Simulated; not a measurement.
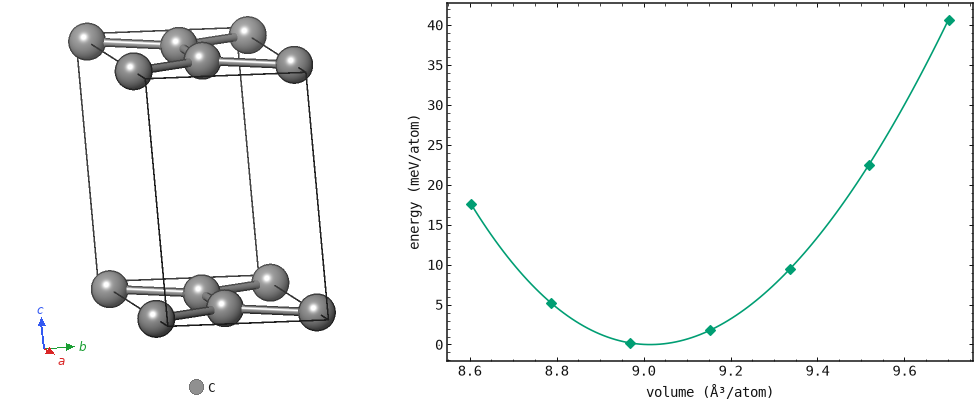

The picture above shows the energy against volume for C, space group C2/m (No. 12). The conventional cell is drawn beside the plot.

Structure:
```cif
data_structure
_symmetry_space_group_name_H-M 'P 1'
_symmetry_Int_Tables_number 1
_cell_length_a 2.4565
_cell_length_b 2.4565
_cell_length_c 3.7645
_cell_angle_alpha 108.497
_cell_angle_beta 108.497
_cell_angle_gamma 60.003
_cell_volume 18.31
loop_
_atom_site_label
_atom_site_type_symbol
_atom_site_fract_x
_atom_site_fract_y
_atom_site_fract_z
_atom_site_occupancy
C1 C 0.16664 0.16664 0.99991 1
C2 C 0.83336 0.83336 0.00009 1
```

Calculation: plane-wave DFT, no spin polarisation; energies at scaled volumes of the given cell, shape and fractions fixed, counted from the fit's minimum, third-order Birch-Murnaghan fit. Level: LDA.

- k mesh: 13×13×8
- occupations: Fermi–Dirac
- smearing width: 0.05 eV
- potentials: built-in PAW
- wave cutoff: 420 eV
- density cutoff: 1680 eV

This calculation gives: equilibrium volume 9.02 Å³/atom and bulk modulus 279 GPa.

Now the level changes from LDA to PBEsol. What happens?

The equilibrium volume rises from 9.02 to 9.18 Å³/atom (+1.8 %) and the bulk modulus falls from 279 to 269 GPa (−3.6 %).

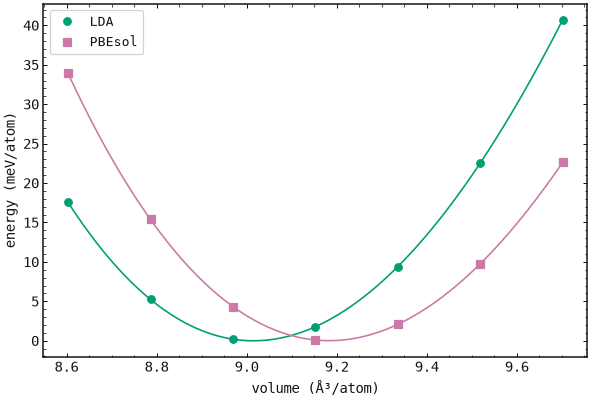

The two results together.

For both, limits of the calculation: the atomic fractions, and in a volume scan the shape, are frozen while scaling, which makes layered, chain and framework solids too stiff.

V0 and the bulk modulus come from third-order Birch–Murnaghan fits.

Wall-clock times with 2 atoms in the input: PBEsol single point (7 runs), 1.5 to 3.1 s each; LDA single point (7 runs), 1.7 to 2.9 s each; PBEsol equation of state, 14 s; LDA equation of state, 16 s. They ran on 2 threads of Intel Xeon at 2.7 GHz. Each time covers all that its run computed. The hosts were shared with other jobs. The program was a development build.
